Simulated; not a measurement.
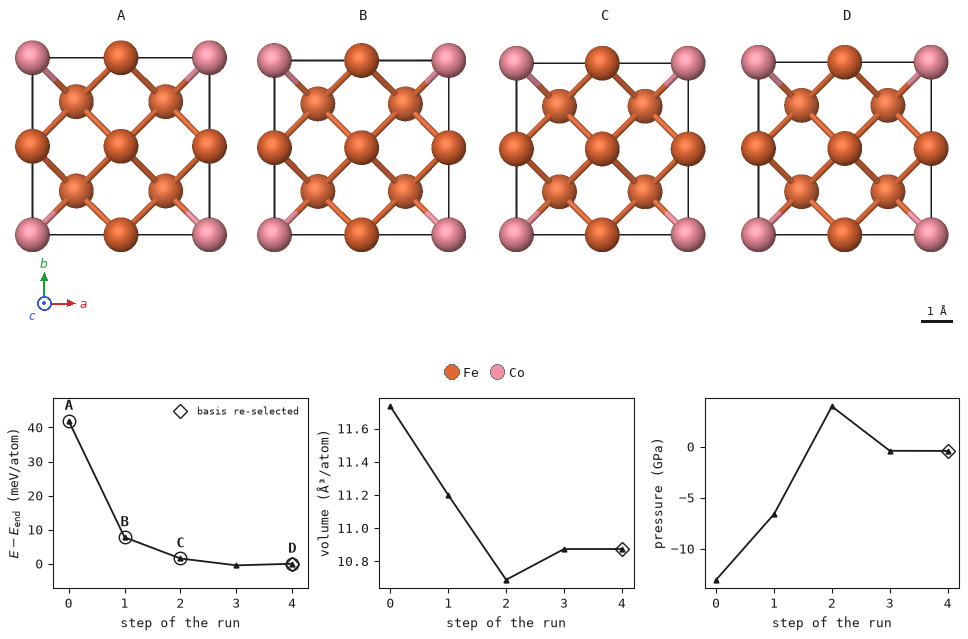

Frames of a relaxation of solid Fe15Co (set up in Pm-3m) (coarse preliminary run), marked on the history of the run. A ball-and-stick model of the cell of the calculation, seen along the c axis.

These are results of DFT PBEsol, scalar-relativistic, plane waves, PAW, not measurements. (plane-wave cutoff 420 eV; k-point mesh 4 × 4 × 4; occupations gaussian; smearing width 0.1 eV; collinear spin; cell and atoms relaxed; force threshold 0.05 eV/Å; at most 80 steps)

Question: Describe the path.

Answer: The largest moves relative to the cell, 0.022 Å, are those of Fe atoms. Co stays in place. The volume changes by −7.3 %, with a = b = c 5.726 → 5.583 Å (−2.5 %). Some distances before and after: Fe–Fe 2.502 → 2.418 Å, Fe–Fe 2.472 → 2.417 Å, Co–Fe 2.457 → 2.417 Å. The space group stays Pm-3m (No. 221). The energy falls by 41.9 meV per atom in 3 accepted moves (4 points after the start). The largest force component goes from 0.12 to 0.0073 eV/Å. Pressure: −13.04 GPa at the start and −0.41 GPa at the end. The SCF was repeated once at an unchanged geometry on a basis and grid sized afresh for the cell, which shifted the energy by 0.5 meV per atom at most. The run took 3.8 min on 4 threads of Intel(R) Xeon(R) Processor @ 2.50GHz (Skylake/Cascade Lake), on a shared host, peak memory 1.4 GiB. Energy changes below include the shifts from bases selected anew. From step 0 to 1: volume −4.6 %, energy −34.2 meV per atom. From step 1 to 2: Fe atoms move most (0.02 Å), volume −4.6 %, energy −6.2 meV per atom. From step 2 to 4: volume +1.7 %, energy −1.6 meV per atom.

| step | E − E(0), meV/atom | largest force component, eV/Å | pressure, GPa | volume, Å³/atom | note |
| --- | --- | --- | --- | --- | --- |
| 0 | 0.00 | 0.1188 | -13.04 | 11.734 |  |
| 1 | -34.16 | 0.0907 | -6.61 | 11.199 |  |
| 2 | -40.38 | 0.0556 | 3.95 | 10.688 |  |
| 3 | -42.40 | 0.0073 | -0.40 | 10.874 |  |
| 4 | -41.94 | 0.0073 | -0.41 | 10.874 | same geometry, new basis |
